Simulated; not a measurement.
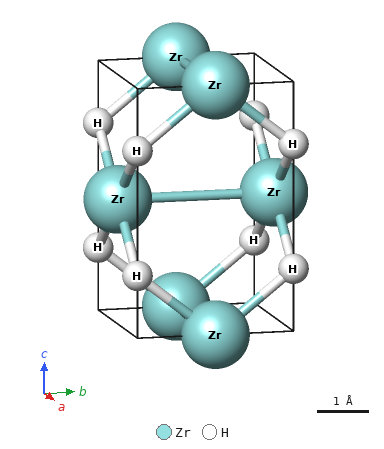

Drawn in the ball-and-stick manner and seen slightly off an axis. The wireframe shows the conventional unit cell.

Contacts drawn as bonds: H–Zr up to 2.54 Å, Zr–Zr up to 3.22 Å (cut-off distances).

Q: What is the chemical formula?

A: ZrH. The cell holds 2 Zr, 2 H, counting shared atoms by their share.

Q: What lattice type does the structure have?

A: Primitive tetragonal.

Q: Identify the space group.

A: P4_2/mmc (No. 131), with Zr on 2c and H on 2e.

It goes back to a structure as deposited in the Crystallography Open Database. A relaxation with DFT LDA, scalar-relativistic, plane waves, PAW gave the geometry drawn.

Timing: the LDA cell relaxation behind this (4 atoms in its input) needed 24 s of wall time on one thread (processor not recorded). The program was a development build.
